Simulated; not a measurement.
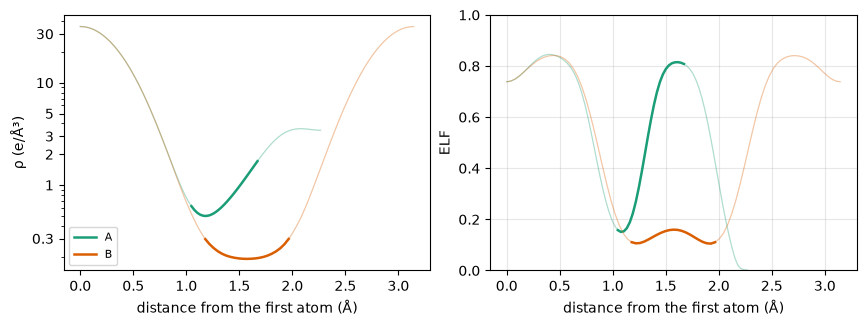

Figure 1: HfN. Valence electron density and ELF along straight lines between neighbouring atoms. Thin, pale parts lie inside the atomic spheres.

Space group P6₃/mmc; a structure from a database of computed crystals, not necessarily the ambient phase.

These are results of an electronic-structure code, DFT r2SCAN, scalar-relativistic, plane waves, PAW, not measurements.

Core electrons are frozen (PAW), and the valence fields are smoothed inside the atomic spheres.

```cif
data_structure
_symmetry_space_group_name_H-M 'P 1'
_symmetry_Int_Tables_number 1
_cell_length_a 3.1443
_cell_length_b 3.1443
_cell_length_c 5.4252
_cell_angle_alpha 90.000
_cell_angle_beta 90.000
_cell_angle_gamma 120.000
_cell_volume 46.45
loop_
_atom_site_label
_atom_site_type_symbol
_atom_site_fract_x
_atom_site_fract_y
_atom_site_fract_z
_atom_site_occupancy
Hf1 Hf 0.66667 0.33333 0.75000 1
Hf2 Hf 0.33333 0.66667 0.25000 1
N1 N 0.00000 0.00000 0.00000 1
N2 N 0.00000 0.00000 0.50000 1
```

Which curve belongs to which contact (Hf–Hf and Hf–N)? The first atom named is at distance zero.

Curve A: Hf–N (2.27 Å): ρ at the midpoint is about 0.51 e/Å³; the ELF peaks at about 0.80 in the valence shell of N, 0.7 Å from its nucleus, and is about 0.15 at the midpoint (no shared electron pair shows on this line). Curve B: Hf–Hf (3.14 Å): ρ at the midpoint is about 0.19 e/Å³; the ELF is about 0.15 at the midpoint: no shared electron pair shows on this line.

Cost: a run of the r2SCAN single point behind this (4 atoms in its input) took 18 s of wall time on 2 threads of virtual AMD Turin (Zen 5), with a peak memory of 0.75 GiB. Command: `dft run input.yaml --threads 2 --pin off --max-ram 5120MiB --backend cpu --events-out ev --progress --plain --runs-dir out`. The host was shared, so the time is rough. The program was a development build.
